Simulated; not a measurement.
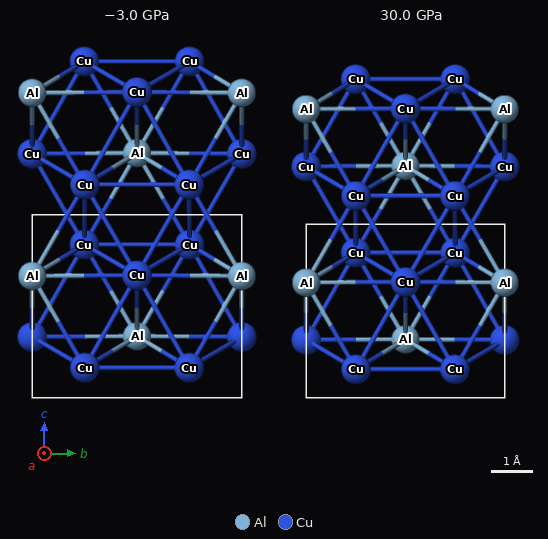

Solid AlCu3 (set up in Pmmn), relaxed (cell and atoms) at several target pressures. The picture shows the first and the last member. A ball-and-stick model of the cell of the calculation, repeated 1 × 1 × 2 with one cell outlined, seen along the a axis.

Computed with an electronic-structure code: DFT PBEsol, scalar-relativistic, plane waves, PAW. (plane-wave cutoff 420 eV; k-point mesh 8 × 8 × 8 at −3.0 to 15.0, 10 × 8 × 8 at 30.0 GPa; occupations gaussian; smearing width 0.1 eV; no spin polarisation; cell and atoms relaxed; force threshold 0.008 eV/Å)

```csv
pressure (GPa),volume (Å³/atom),a (Å),b (Å),c (Å)
−3.0,12.198,4.203,5.155,4.504
0.0,11.949,4.176,5.118,4.473
3.0,?,?,?,?
8.0,11.402,4.113,5.037,4.403
15.0,11.018,4.067,4.977,4.354
30.0,10.376,3.987,4.882,4.265
```

> Fill in the missing row.

Murnaghan's form V = V₀(1 + B′P/B₀)^(−1/B′), with V₀ = 11.949 Å³ from the row at zero pressure, fits the other rows with B₀ = 154 GPa and B′ = 4.38 (largest miss 0.003 Å³). At 3.0 GPa it gives 11.949 × (1 + 4.38 × 3.0/154)^(−1/4.38) = 11.728 Å³ per atom. The calculation gives 11.726 Å³/atom (a = 4.150 Å, b = 5.086 Å, c = 4.445 Å). The estimate is 0.002 Å³/atom too high. From the first member to the last: Cu–Cu 2.609 → 2.467 Å, Cu–Cu 2.588 → 2.449 Å, Al–Cu 2.581 → 2.442 Å.

The whole series:

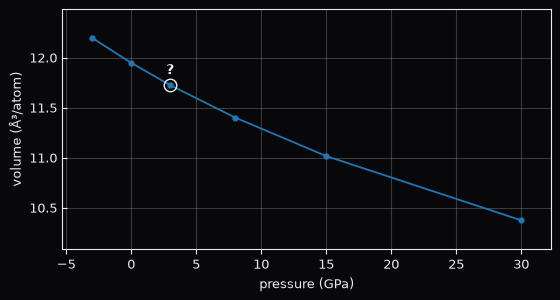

Cost: 6 of the runs behind this (inputs of 8 atoms) took 1.8 to 2.4 min of wall time each (median 2 min), on 2 threads of Arm Neoverse V2 or Intel Xeon Platinum 8375C (Ice Lake). Of these: PBEsol cell relaxation, 1.8 min. Launch command: `dft run input.yaml --threads 2 --pin off --max-ram 5120MiB --backend cpu --events-out ev --progress --plain --runs-dir out`. The hosts were shared with other jobs. The program was a development build.
